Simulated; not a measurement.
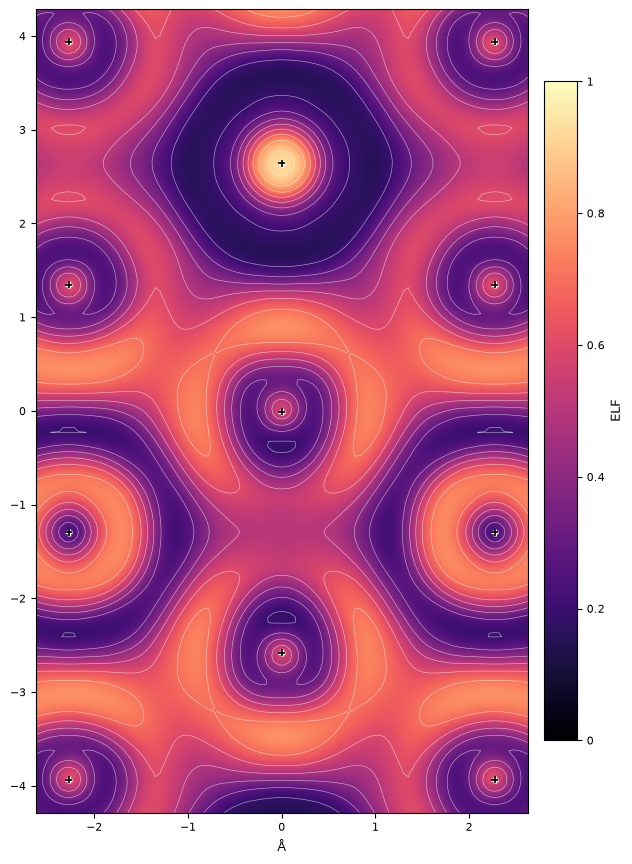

The electron localisation function on a plane through atoms (crosses mark nuclei in the plane).

Level of theory: DFT PBE, scalar-relativistic, plane waves, PAW.

Candidates:
A. MoP, a = 6.39 Å, b = 6.48 Å, c = 6.48 Å, α = 120.00°, β = 90.00°, γ = 90.00°. Space group P-6m2; computed without spin polarisation.
B. WO₂, a = 5.00 Å, b = 5.00 Å, c = 2.70 Å, α = 90.00°, β = 90.00°, γ = 90.00°. Space group P4₂/mnm.
C. CuSi₈Mo₃ (cell with a defect), a = 4.55 Å, b = 4.55 Å, c = 7.87 Å, α = 90.00°, β = 90.00°, γ = 90.00°. Computed without spin polarisation.

**Which candidate gave the map?**

Candidate C: CuSi₈Mo₃ on the (010) plane of the calculation cell, which holds Si, Cu and Mo. Si–Si (2.57 Å): the ELF peaks at about 0.55 in the valence shell of Si, 1.0 Å from its nucleus, and is about 0.50 at the midpoint. Si–Mo (2.61 Å): the ELF peaks at about 0.70 in the valence shell of Si, 0.9 Å from its nucleus, and is about 0.40 at the midpoint.

Timing: 3 timed runs behind this (inputs of 6 to 16 atoms) took 14 to 89 s of wall time each, on 1 to 4 threads of Arm Neoverse V1 or Intel Xeon at 2.5 GHz (Skylake/Cascade Lake). The hosts were shared, and the program was a development build.
